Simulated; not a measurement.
# Calculations on Ga

## 1. Relaxation

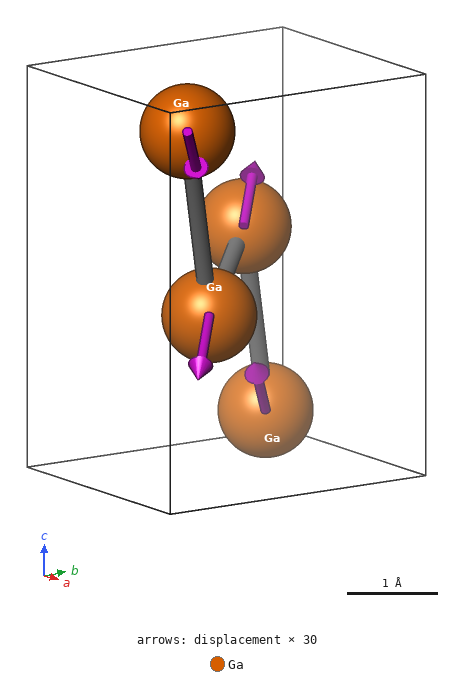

A relaxation of crystalline Ga (set up in Cmce). The starting structure is drawn; purple arrows show the displacements (the part carried along by the change of the cell is left out), magnified 30 times.

Style: ball-and-stick. Shown: the cell of the calculation, slightly off an axis.

These are results of DFT PBEsol, scalar-relativistic, plane waves, PAW, not measurements.

Input file:
```yaml
crystal:
  lattice:
    - [2.25535, -3.8224, 0.0]
    - [2.25535, 3.8224, 0.0]
    - [0.0, 0.0, 4.5167]
  atoms:
    - { symbol: Ga, position: [0.1525, 0.8475, 0.0785] }
    - { symbol: Ga, position: [0.6525, 0.3475, 0.4215] }
    - { symbol: Ga, position: [0.8475, 0.1525, 0.9215] }
    - { symbol: Ga, position: [0.3475, 0.6525, 0.5785] }
basis:
  ecutwfc: 420
kpoints:
  mp_grid: { grid: [12, 12, 10] }
hamiltonian:
  xc: pbesol
scf:
  occupations: { method: gaussian, width: 0.1 }
output:
  forces: true
  stress: true
  eigenvalues: true
relax:
  adjacent_minimum: "off"
  f_tol: 0.005
  max_steps: 80
  cell: { stress_tol: 0.05 }
```

### Describe the change and its energy.

Over 4 accepted moves (5 points after the start) the energy falls by 35.6 meV per cell of the calculation. Largest force component: 0.46 eV/Å at the start, 0.0047 eV/Å at the end. Pressure: −1.17 GPa at the start and 0.01 GPa at the end. The SCF was repeated once at an unchanged geometry on a basis and grid sized afresh for the cell, which shifted the energy by 0.4 meV per cell of the calculation at most. The largest moves relative to the cell, 0.034 Å, are those of Ga1, Ga2, Ga3 and Ga4. Ga2 goes along [2 −2 −3]. The volume changes by −2.1 %, with a = b 4.438 → 4.407 Å (−0.7 %), c 4.517 → 4.490 Å (−0.6 %), γ 118.9° → 119.1°. Near-neighbour distances that change, for instance: Ga1–Ga3 2.437 → 2.484 Å, Ga1–Ga2 2.736 → 2.690 Å, Ga1–Ga4 2.706 → 2.661 Å, Ga1–Ga3 (another image) 2.795 → 2.756 Å. The space group stays Cmce (No. 64). The run took about 3 core-minutes on a shared host.

## 2. Relaxation

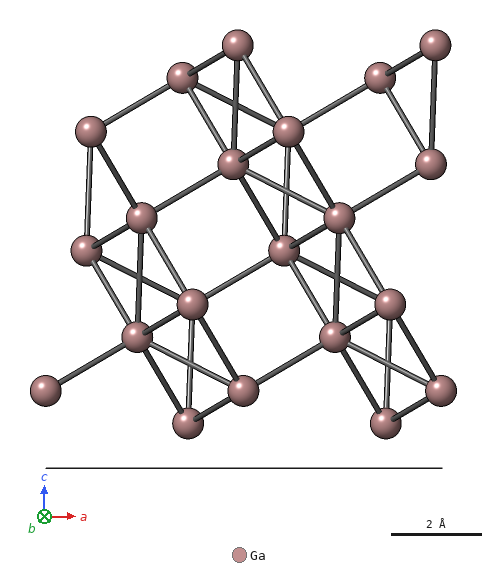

A slab of composition Ga (cut from the Cmce phase), before the relaxation. A ball-and-stick model of the 2 × 2 repeat of the cell, outlined in the plane, without the vacuum, seen along the b axis.

Case: (1 1 0) slab, atoms relaxed. The slab is the (1 1 0) face of Ga.

Level of theory: DFT PBEsol, scalar-relativistic, plane waves, PAW.

Input
```yaml
crystal:
  lattice:
    - [4.4074112312, 0.0, 0.0]
    - [0.0, 4.4897756759, 0.0]
    - [0.0, 0.0, 23.4303328873]
  atoms:
    - { symbol: Ga, position: [0.7173165734, 0.9167520199, 0.3200978849] }
    - { symbol: Ga, position: [0.9968745948, 0.4167520199, 0.3510387996] }
    - { symbol: Ga, position: [0.460154807, 0.5832479801, 0.4023137138] }
    - { symbol: Ga, position: [0.7397128284, 0.0832479801, 0.4332546285] }
    - { symbol: Ga, position: [0.2029930406, 0.9167520199, 0.4845295426] }
    - { symbol: Ga, position: [0.4825510621, 0.4167520199, 0.5154704574] }
    - { symbol: Ga, position: [0.9458312743, 0.5832479801, 0.5667453715] }
    - { symbol: Ga, position: [0.2253892957, 0.0832479801, 0.5976862862] }
    - { symbol: Ga, position: [0.6886695079, 0.9167520199, 0.6489612004] }
    - { symbol: Ga, position: [0.9682275293, 0.4167520199, 0.6799021151] }
basis:
  ecutwfc: 420
kpoints:
  mp_grid: { grid: [8, 8, 1] }
hamiltonian:
  xc: pbesol
scf:
  occupations: { method: gaussian, width: 0.1 }
output:
  forces: true
  eigenvalues: true
relax:
  adjacent_minimum: "off"
  f_tol: 0.02
  max_steps: 60
efield:
  axis: 3
  dipole_correction: true
```

Predict the outcome.

After 7 geometry steps the energy has fallen by 0.253 eV per cell of the calculation. Largest force component: 0.35 eV/Å at the start, 0.0058 eV/Å at the end. The largest moves relative to the structure's centre, 0.75 Å, are those of Ga1 and Ga10. Ga10 goes at 81° to the normal (−c side). The cell stays as it was. Some distances before and after: Ga1–Ga2 2.661 → 2.444 Å, Ga3–Ga6 2.756 → 2.894 Å, Ga1–Ga4 2.756 → 2.848 Å, Ga2–Ga3 2.756 → 2.839 Å. Bond angles that change, for instance: Ga9–Ga10–Ga9 115.0° → 132.6°, Ga8–Ga9–Ga10 105.0° → 88.4°, Ga8–Ga9–Ga10 87.1° → 100.6°. The run took of the order of 16 core-minutes on a shared host.

The end point in the same view:

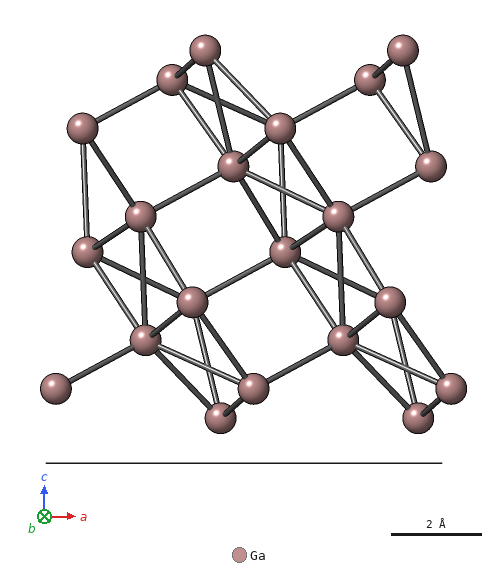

## 3. A change

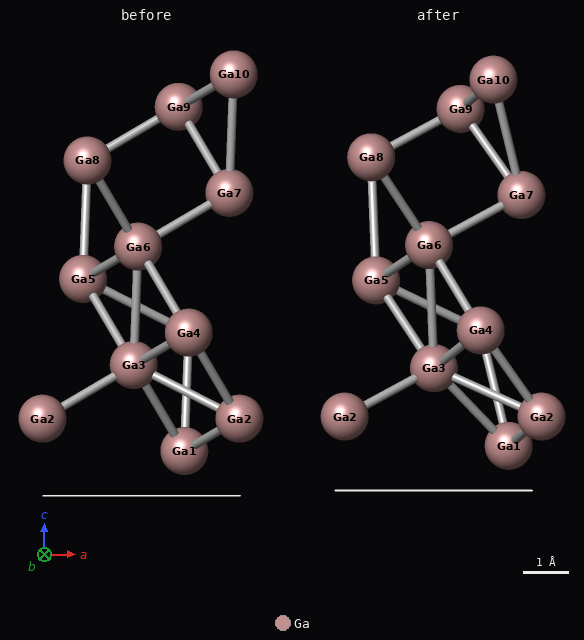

Left: a (1 1 0) slab of Ga as cut from the relaxed bulk. Right: the same structure after one change, at the same scale. A ball-and-stick model of the 1 × 2 repeat of the cell, outlined in the plane, without the vacuum, seen along the b axis.

Level of theory: DFT PBEsol, scalar-relativistic, plane waves, PAW. Settings: plane-wave cutoff 420 eV; occupations gaussian; smearing width 0.1 eV; no spin polarisation. The k-mesh is chosen for each cell (8×8×9, 8×8×1).

The atoms of the slab are relaxed at the bulk's in-plane cell.

And its effect?

Answer. The surface energy (mean of the two faces) falls from 0.97 to 0.87 J/m². The top spacing, between the Ga and Ga planes, goes from 0.72 to 0.66 Å (−9.6 %), the bottom one (Ga to Ga) from 0.72 to 0.66 Å (−9.6 %). The work function of the top face goes from 4.34 to 4.08 eV. The cell doesn't change. The largest moves relative to the structure's centre, 0.75 Å, are those of Ga1 and Ga10. Ga10 goes at 81° to the normal (−c side). Among the bonded contacts that change: Ga–Ga 2.661 → 2.444 to 2.659 Å, Ga–Ga 2.756 → 2.736 to 2.894 Å, Ga–Ga 2.690 → 2.625 to 2.721 Å, Ga–Ga 2.484 → 2.503 Å.
